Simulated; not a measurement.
# Run report: Al, geometry relaxation (part 2 of 2)

The same run, continued: Al (slab, 12 atoms in the cell); DFT PBEsol, scalar-relativistic, plane waves, PAW, no spin polarisation; cutoff 420 eV, 12×5×1 k-mesh, Gaussian smearing of 0.1 eV. The structure derives from an entry of the Crystallography Open Database. The input holds or restrains some coordinates. It belongs to a series of runs on one base structure; here: lower part held, upper part relaxed from the bulk's places.

Geometry of the input (Å; fractional positions):
```
2.8394  0.0000  0.0000
0.0000  8.0311  0.0000
0.0000  0.0000  22.0986
Al 0.5000  0.2500  0.3394
Al 0.5000  0.7500  0.3394
Al 0.0000  0.5000  0.4036
Al 0.0000  0.0000  0.4036
Al 0.5000  0.7500  0.4679
Al 0.5000  0.2500  0.4679
Al 0.0000  0.0000  0.5321
Al 0.0000  0.5000  0.5321
Al 0.5000  0.2500  0.5964
Al 0.5000  0.7500  0.5964
Al 0.0000  0.5000  0.6606
Al 0.0000  0.0000  0.6606
```

```
WARN: The output density's exchange-correlation potential varies sharply where the density is thin. Do not read a vacuum level from v_tot or v_xc, or from such a field of the output density. On a cell that repeats whose density bears no net charge and no dipole along the vacuum's axis use v_es (v_loc + v_h of the components); under efield.dipole_correction with no amplitude use v_es + v_field, which holds any external_charges[].barrier, or the levels of the report's work_function block, which leave it out; under a non-zero efield.amplitude the vacuum is tilted and has no level; on a cell that repeats and bears such a dipole with no correction it is tilted too, and efield.dipole_correction with no amplitude gives each side of its ramp a level where efield: is served; in a cell that repeats whose density bears a net charge (total_charge, or a fill off its count) it is curved and has none; of a slab under crystal.periodic whose density bears no net charge use v_es, which has a level on each side, short of where the two are joined; of another it falls or rises all the way out and has none; of a slab beside external_charges read slab_vacuum_level instead, which it has where they leave it neutral. The grid or the basis barely resolves most such structure, and the values can differ between equally converged runs; as a rule a tighter scf.convergence.dr2_threshold does not remove it. Where the density itself ripples (under the LDA too) a higher basis.ecutwfc lessens it. The files hold the spikes' plane waves up to the density's cutoff. Files: v_tot_of_output_density and the like, and their columns of v_z.tsv (output.write_potential); v_xc_of_output_density and the like, and their columns of v_comp_z.tsv (output.write_potential_components). Measured: with its Gaussian average of σ = 0.25 Å subtracted twice, the exchange-correlation potential is over 0.1 eV at 14 of the grid points where the equally averaged density (valence and model cores) is under 1e-3 e/Å³, and 0.172 eV at the most among them, at an averaged density of 2.9e-8 e/Å³. The input density's (outcome.potential() and, of a run that writes arrays, v_tot and v_xc) is over 0.1 eV, so measured, at 6 points of its own thin density, 0.116 eV at the most. See output.write_potential in the manual, Limitations
SCF converged after 5 iterations
Free energy (F): -6291.193910 eV
Harris-Foulkes:  -6291.193910 eV  (|F-HF|=3.40e-8)
Internal energy: -6291.170114 eV  (E = F + TS)
E sigma→0 (E₀):  -6291.182012 eV
Entropy (-TS):   -0.023796 eV (-1.983 meV/atom)
Fermi energy:    0.770476 eV
Dipole field:    D = 0.000304 V/Å  (p = 0.000847 e·Å, saw-weighted, corrected)
Work function:   Φ+ = 3.9654 eV   Φ− = 3.9722 eV
Levels:          The Fermi level and band energies are counted from a zero that moves with the ramp; work functions are not
--- Per-component energies (eV) ---
  E_band       = -124.861178
  E_kinetic    = 263.173548
  E_local      = -6957.862445  (includes V_loc(G=0)·N_el)
  E_nonlocal   = 126.595084
  E_hartree    = 3413.371883
  E_xc         = -465.505674
  E_vxc        = -340.203826  (∫ρ·V_xc dr)
  E_paw        = -5456.349179  (= ΣΔE_a)
  E_vpaw       = -43.297132  (= ΣTr[D̂ρ^β])
  E_aug_tail   = -0.000029  (compensation charges beyond the density's cutoff)
  E_efield     = 0.000000  (sawtooth field / dipole correction)
  E_vefield    = 0.000041  (∫n·V_field dr)
  E_ewald      = 2785.177029
  E_core_change = 0.229668  (= ΣΔE_core)
  E_smearing   = -0.023796  (= −TS)
  E_closure    = 0.000000  (closes the sum)
  Σ components = -6291.193910   (vs F -6291.193910, Δ=0.00e0)
--- Forces (eV/Å), atoms counted from 1 ---
  atom   1  Al     0.00000000     0.00000000     0.22331575
  atom   2  Al    -0.00000000     0.00000000     0.22331575
  atom   3  Al     0.00000000    -0.00000000    -0.22266082
  atom   4  Al     0.00000000    -0.00000000    -0.22266082
  atom   5  Al     0.00000000     0.00000000    -0.00374395
  atom   6  Al     0.00000000     0.00000000    -0.00374395
  atom   7  Al     0.00000000     0.00000000     0.01889798
  atom   8  Al     0.00000000     0.00000000     0.01889798
  atom   9  Al     0.00000000     0.00000000    -0.00752367
  atom  10  Al    -0.00000000     0.00000000    -0.00752367
  atom  11  Al    -0.00000000    -0.00000000    -0.00829376
  atom  12  Al     0.00000000     0.00000000    -0.00829376
  max |Σ_I F_I| component: 1.70e-5 eV/Å
--- Band table (eV; the first three rows and the last of 21) ---
  k-point 0: bands = ["-10.1279", "-8.8522", "-7.8974", "-7.8403", "-6.8848", "-6.6494", "-6.6030", "-4.6748", "-4.6207", "-4.4071", "-2.2573", "-2.2187", "-1.9215", "-1.8703", "-0.6898", "-0.4515", "0.4490", "0.4641", "0.4943", "0.8590", "1.1702", "2.9868", "3.0613", "3.1673", "3.1753", "3.7332", "4.6102", "4.6436", "5.4090", "5.4124"]
  k-point 1: bands = ["-10.0366", "-8.7622", "-8.6755", "-7.4375", "-6.8588", "-6.7978", "-5.8373", "-5.2340", "-4.3329", "-3.8246", "-2.9504", "-2.8242", "-1.9477", "-1.6220", "-1.5780", "0.0053", "0.0677", "0.7841", "0.8061", "1.0180", "2.0313", "2.6975", "2.7797", "3.2099", "3.7515", "4.0522", "4.7026", "4.8075", "4.8872", "5.5455"]
  k-point 2: bands = ["-9.7630", "-9.3085", "-8.4926", "-8.0462", "-6.5391", "-6.1240", "-5.7252", "-4.4719", "-4.4198", "-4.0020", "-3.7035", "-3.1568", "-2.4107", "-1.6170", "-1.3999", "-1.2321", "0.4217", "0.9079", "1.1198", "1.4652", "2.6967", "3.1623", "3.3243", "3.6944", "3.9706", "4.1690", "4.7889", "4.9797", "5.0785", "5.2183"]
  k-point 20: bands = ["-5.2936", "-5.2654", "-4.8539", "-4.8269", "-4.0686", "-4.0392", "-3.6382", "-3.6106", "-2.1571", "-2.1347", "-1.7751", "-1.7565", "-1.3569", "-1.3236", "-0.1217", "-0.1048", "-0.1024", "-0.0456", "0.4596", "0.4605", "0.7917", "0.8095", "1.1276", "1.1810", "1.9104", "1.9381", "2.7615", "2.7925", "2.9619", "2.9752"]
--- Relaxed structure (3 steps of the walk, 3 accepted, 0 SCFs on fresh bases) ---
  F+E_penalty+E_count = -6291.19390987 eV   max|allowed force component| = 1.890e-2 eV/Å
  atoms:
    - { symbol: Al, position: [0.5, 0.25, 0.3393885145] }
    - { symbol: Al, position: [0.5, 0.75, 0.3393885145] }
    - { symbol: Al, position: [0.0, 0.5, 0.40363310869999997] }
    - { symbol: Al, position: [0.0, 0.0, 0.40363310869999997] }
    - { symbol: Al, position: [0.5, 0.75, 0.468831308521122] }
    - { symbol: Al, position: [0.5, 0.25, 0.468831308521122] }
    - { symbol: Al, position: [8.478514946222817e-36, -2.997607706392906e-36, 0.5310909615449605] }
    - { symbol: Al, position: [4.2392574731114086e-36, 0.5, 0.5310909615449605] }
    - { symbol: Al, position: [0.5, 0.25, 0.5983163158152796] }
    - { symbol: Al, position: [0.5, 0.75, 0.5983163158152796] }
    - { symbol: Al, position: [-4.2392574731114086e-36, 0.5, 0.6577209251442662] }
    - { symbol: Al, position: [-3.1794431048335565e-36, -9.292583889818009e-35, 0.6577209251442662] }
```

## Trajectory as extended XYZ (Å, eV, eV/Å), 3 frames, from step=1 to step=3
```
12
Lattice="2.8394 0.0000 0.0000 0.0000 8.0311 0.0000 0.0000 0.0000 22.0986" Properties=species:S:1:pos:R:3:forces:R:3 step=1 energy=-6291.16975
Al    1.4197    2.0078    7.5000    0.0000   0.0000   0.1925
Al    1.4197    6.0233    7.5000    0.0000   0.0000   0.1925
Al    0.0000    4.0156    8.9197    0.0000   0.0000  -0.2011
Al    0.0000    0.0000    8.9197    0.0000   0.0000  -0.2011
Al    1.4197    6.0233   10.3394    0.0000   0.0000   0.0709
Al    1.4197    2.0078   10.3394    0.0000   0.0000   0.0709
Al    0.0000    0.0000   11.7591    0.0000   0.0000  -0.0708
Al    0.0000    4.0156   11.7591    0.0000   0.0000  -0.0708
Al    1.4197    2.0078   13.1789    0.0000   0.0000   0.2011
Al    1.4197    6.0233   13.1789    0.0000   0.0000   0.2011
Al    0.0000    4.0156   14.5986    0.0000   0.0000  -0.1925
Al    0.0000    0.0000   14.5986    0.0000   0.0000  -0.1925
12
Lattice="2.8394 0.0000 0.0000 0.0000 8.0311 0.0000 0.0000 0.0000 22.0986" Properties=species:S:1:pos:R:3:forces:R:3 step=2 energy=-6291.19315
Al    1.4197    2.0078    7.5000    0.0000   0.0000   0.2103
Al    1.4197    6.0233    7.5000    0.0000   0.0000   0.2103
Al    0.0000    4.0156    8.9197    0.0000   0.0000  -0.2227
Al    0.0000    0.0000    8.9197    0.0000   0.0000  -0.2227
Al    1.4197    6.0233   10.3538    0.0000   0.0000   0.0129
Al    1.4197    2.0078   10.3538    0.0000   0.0000   0.0129
Al    0.0000    0.0000   11.7392    0.0000   0.0000  -0.0453
Al    0.0000    4.0156   11.7392    0.0000   0.0000  -0.0453
Al    1.4197    2.0078   13.2029    0.0000   0.0000   0.0429
Al    1.4197    6.0233   13.2029    0.0000   0.0000   0.0429
Al    0.0000    4.0156   14.5271    0.0000   0.0000   0.0019
Al    0.0000    0.0000   14.5271    0.0000   0.0000   0.0019
12
Lattice="2.8394 0.0000 0.0000 0.0000 8.0311 0.0000 0.0000 0.0000 22.0986" Properties=species:S:1:pos:R:3:forces:R:3 step=3 energy=-6291.19391
Al    1.4197    2.0078    7.5000    0.0000   0.0000   0.2233
Al    1.4197    6.0233    7.5000    0.0000   0.0000   0.2233
Al    0.0000    4.0156    8.9197    0.0000   0.0000  -0.2227
Al    0.0000    0.0000    8.9197    0.0000   0.0000  -0.2227
Al    1.4197    6.0233   10.3605    0.0000   0.0000  -0.0037
Al    1.4197    2.0078   10.3605    0.0000   0.0000  -0.0037
Al    0.0000    0.0000   11.7363    0.0000   0.0000   0.0189
Al    0.0000    4.0156   11.7363    0.0000   0.0000   0.0189
Al    1.4197    2.0078   13.2219    0.0000   0.0000  -0.0075
Al    1.4197    6.0233   13.2219    0.0000   0.0000  -0.0075
Al    0.0000    4.0156   14.5347    0.0000   0.0000  -0.0083
Al    0.0000    0.0000   14.5347    0.0000   0.0000  -0.0083
```

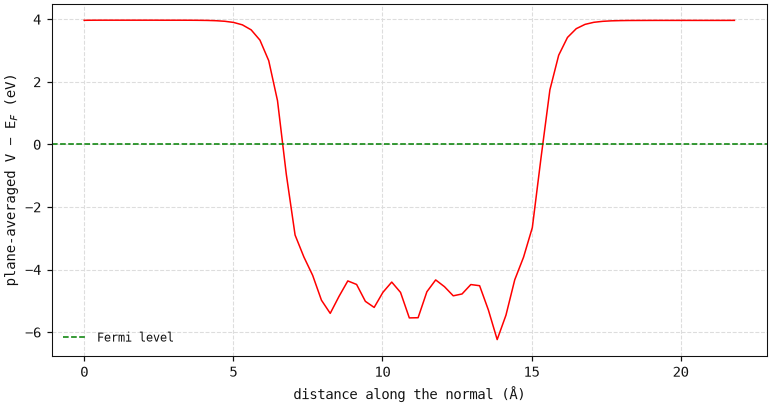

Fig. 1: Plane average of the electrostatic potential energy of an electron across the cell, from the Fermi level. The vacuum level lies 3.97 eV above the Fermi level.

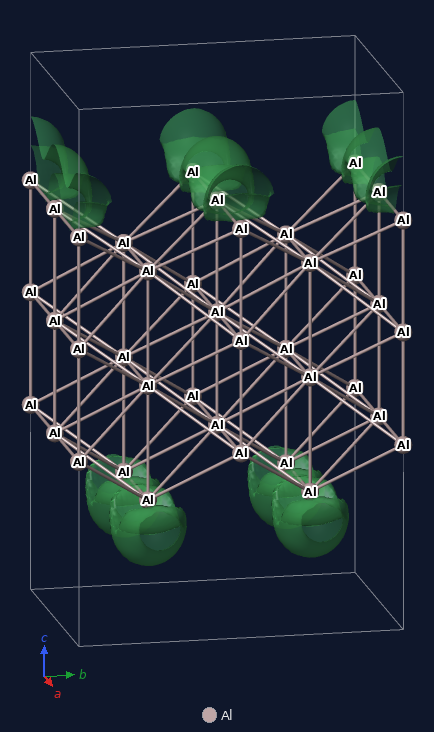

Fig. 2: Isosurface of the ELF at 0.75 (green), seen slightly off an axis. Core shells and regions of very low density are left out. Sticks mark near contacts. Along the contacts the grid gives the following. Al–Al (2.79 Å): the ELF peaks at about 0.70 between the atoms. Al–Al (2.84 Å): the ELF peaks at about 0.70 between the atoms. The plotted fields are those of the smooth pseudo-waves, so they aren't physical inside the PAW spheres.

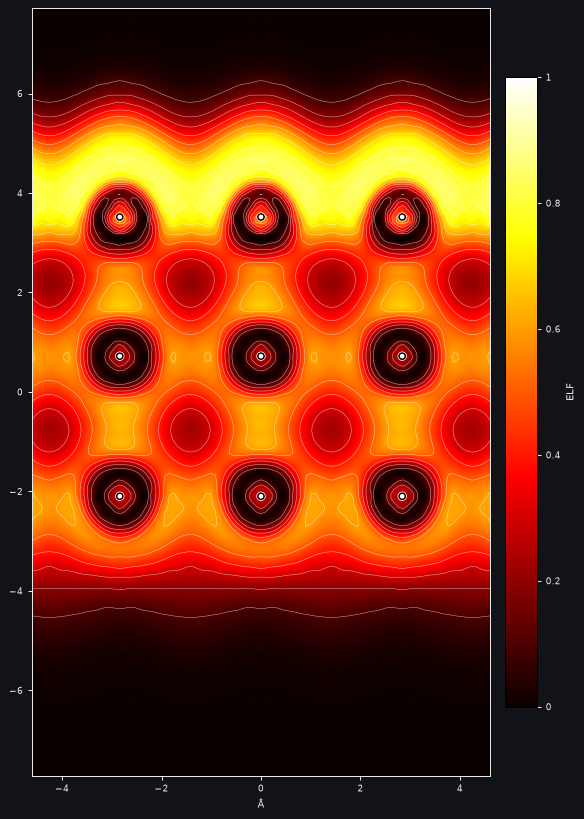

Fig. 3: Electron localisation function on the (010) plane of the calculation cell, a cut from vacuum to vacuum. Circles mark the nuclei in the plane (Al). The section cuts through Al sites. Al–Al (2.82 Å): the ELF is about 0.65 at the midpoint (metallic bonding.

## Results in brief

- outcome: converged under the restraints of the input
- electrons treated: 36
- free energy: −6291.1939 eV
- work function, top face: 3.97 eV
- work function, bottom face: 3.97 eV
- Fermi energy: 0.770 eV
- gap on the k-point mesh: none (metallic)
- final volume: 503.93 Å³
- work function (upper face): 3.97 eV
- largest force (length of the vector) at the end, held atoms and coordinates included: 0.223 eV/Å
- hardware: 2 threads of Intel Xeon @ 2.90GHz (Ice Lake), 192 GiB of memory available, shared host
- wall time: 52 s (CPU time 1.7 min)
- peak memory: 0.76 GiB

## Notes

The program warns: the exchange-correlation potential is rough where the density is thin.
